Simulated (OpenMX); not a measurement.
## Ca: 7 runs along one coordinate

System: Ca (Fm-3m, 1 atom in the cell).
Method: Kohn-Sham DFT of a periodic cell, PBE, OpenMX 2013 PBE set, no spin polarisation (OpenMX 3.8.5).

The 7 runs differ only in the geometry, by an even scaling of the cell at fixed fractional positions. The structure derives from an entry of the Crystallography Open Database.

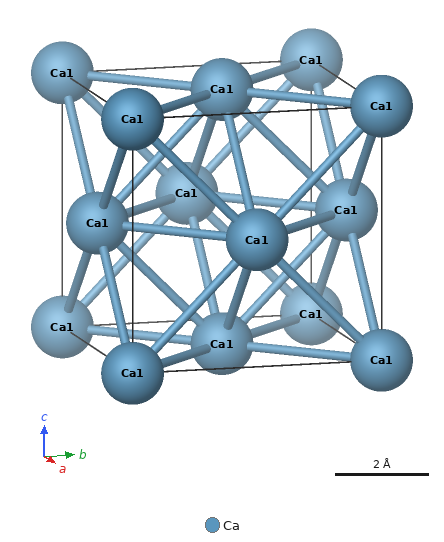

Figure 1. The structure of run 4 (ball-and-stick view of the cell 4 times as large as that of the calculation, set on its symmetry axes, seen slightly off an axis; atoms are numbered from 1 in the order of the input).

### Input of run 4
```
System.CurrrentDirectory             ./
System.Name                          Ca
DATA.PATH                            ./DFT_DATA13
level.of.stdout                      1
level.of.fileout                     0
Species.Number                       1
<Definition.of.Atomic.Species
  Ca  Ca9.0-s3p2d1           Ca_PBE13
Definition.of.Atomic.Species>

Atoms.Number                         1
Atoms.SpeciesAndCoordinates.Unit     FRAC
<Atoms.SpeciesAndCoordinates
    1  Ca    0.0000000000    0.0000000000    0.0000000000   5.000  5.000
Atoms.SpeciesAndCoordinates>

Atoms.UnitVectors.Unit               Ang
<Atoms.UnitVectors
     0.0000000000    2.7942000000    2.7942000000
     2.7942000000    0.0000000000    2.7942000000
     2.7942000000    2.7942000000    0.0000000000
Atoms.UnitVectors>

scf.XcType                           GGA-PBE
scf.SpinPolarization                 off
scf.ElectronicTemperature            580.226
scf.energycutoff                     260.0
scf.maxIter                          100
scf.EigenvalueSolver                 band
scf.Kgrid                            9 9 9
scf.Mixing.Type                      rmm-diisk
scf.Init.Mixing.Weight               0.05
scf.Min.Mixing.Weight                0.001
scf.Max.Mixing.Weight                0.3
scf.Mixing.History                   25
scf.Mixing.StartPulay                8
scf.criterion                        1.0e-8
scf.stress.tensor                    on
MD.Type                              nomd
```

Command:
```bash
openmx Ca.dat -nt 1 > Ca.std
```

Run 6 has the same physical settings and fractional positions; its lattice vectors (Å) are:
```
   0.000000    2.830970    2.830970
   2.830970    0.000000    2.830970
   2.830970    2.830970    0.000000
```

### Results, with one run withheld

| run | volume per atom (Å³) | free energy per atom, from the lowest run given (meV) |
| --- | --- | --- |
| 1 | 41.014 | 4.91 |
| 2 | 41.886 | 1.28 |
| 3 | 42.759 | 0.00 |
| 4 | 43.632 | 0.69 |
| 5 | 44.504 | 3.08 |
| 6 | 45.377 | ? |
| 7 | 46.250 | 13.24 |

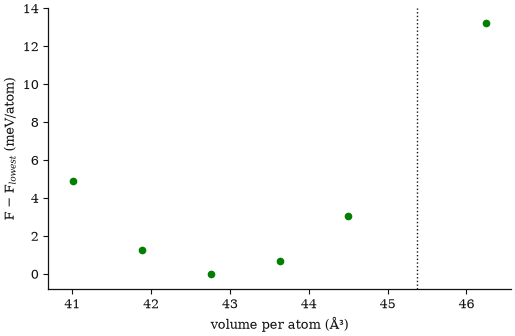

Figure 2. Free energy per atom of the runs given; the dotted line marks run 6.

Estimate the energy of run 6 from the others.

A cubic polynomial in V^(−2/3) (the Birch–Murnaghan form), fitted to the 6 runs given, misses them by at most 0.06 meV per atom. With x = V^(−2/3) − 0.08112 Å⁻², it reads F = 0.13137 − 778.86 x + 8.2163e+05 x² − 5.8299e+06 x³ (meV per atom). At run 6 it gives 7.39 meV per atom, and the run itself gives 7.45. The fit has its minimum at 42.904 Å³ per atom, where V d²F/dV² gives 18 GPa: the bulk modulus at this level, since symmetry fixes the shape and the positions.

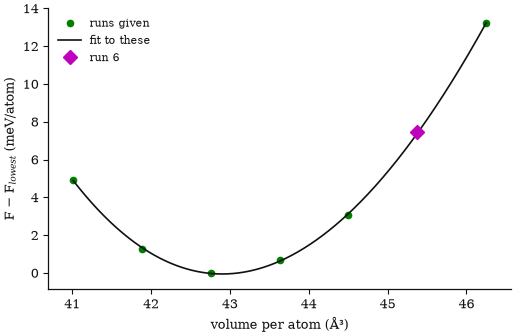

Figure 3. The fit and the withheld run.

### Some lines of the output (run 6)
```
[...]
  Cell_Volume =    306.219122223705 (Bohr^3)
        Total energy (Hartree) at MD = 1
   kloop=0
   kloop=1
   kloop=364
```

Notes: With a small basis of atomic orbitals these values can differ much from converged plane-wave results.

Run times: 7 timed runs behind this (PBE single point) took 20 to 23 s of wall time each (median 21 s), on one thread of Arm Neoverse V1. The hosts were shared, so the times are rough.
